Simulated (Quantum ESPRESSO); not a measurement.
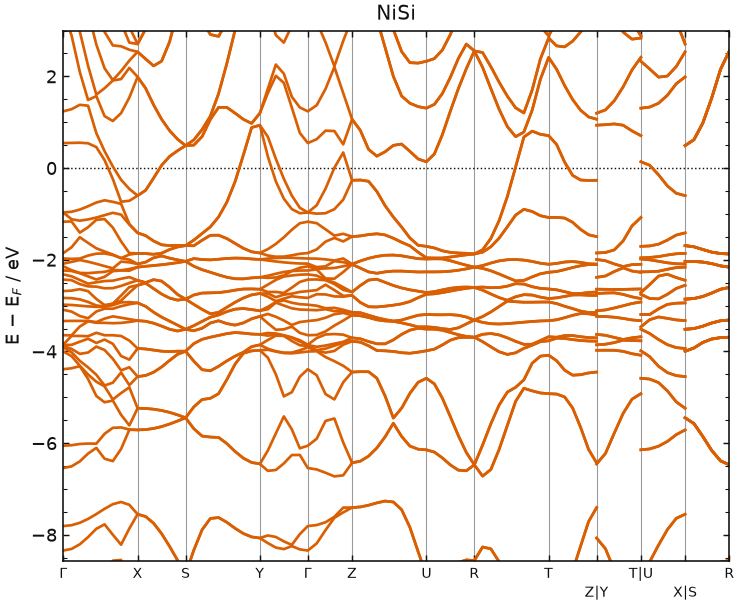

Band structure. Energies are counted from the Fermi level.

System: NiSi, space group Pnma (No. 62), 8 atoms in the cell.

```xyz
8
Lattice="5.1731 0.0000 0.0000 0.0000 3.3381 0.0000 0.0000 0.0000 5.6049" Properties=species:S:1:pos:R:3 pbc="T T T"
Ni    5.1328    2.5036    4.5539
Ni    2.6268    0.8345    1.7514
Ni    2.5463    2.5036    3.8535
Ni    0.0403    0.8345    1.0510
Si    3.5111    0.8345    5.1425
Si    4.2486    2.5036    2.3400
Si    0.9245    0.8345    3.2649
Si    1.6620    2.5036    0.4624
```

Computed with Quantum ESPRESSO 7.5: LDA, GBRV 1.5 LDA, collinear spin, ferromagnetic start that ends with little or no moment, no spin-orbit coupling, 3×5×3 k mesh, 612 eV cutoff, Fermi-Dirac smearing of 0.05 eV.

**Does this material conduct, going by its bands?**

A metal: bands cross the Fermi level along this path.

**Which levels at R lie nearest to the Fermi level?**

At R the nearest levels lie 1.87 eV below and 2.56 eV above the Fermi level.

The k mesh is coarse (spacing up to 0.40 Å⁻¹), so the values aren't converged. The cell is at −8 GPa in this functional. Bands are joined in order of energy, so crossings between the computed points show as kinks or gaps. In reduced coordinates of the cell that was run, X is (0, −0.5, 0), S is (−0.5, −0.5, 0), Y is (−0.5, 0, 0), Z is (0, 0, −0.5), U is (0, −0.5, −0.5), R is (−0.5, −0.5, −0.5) and T is (−0.5, 0, −0.5).

Time and hardware: the Quantum ESPRESSO run behind this (8 atoms in its input) needed 10 min of wall time on 4 MPI ranks of Intel Xeon Platinum 8259CL (Skylake/Cascade Lake). The host was shared with other jobs, which can slow a run.
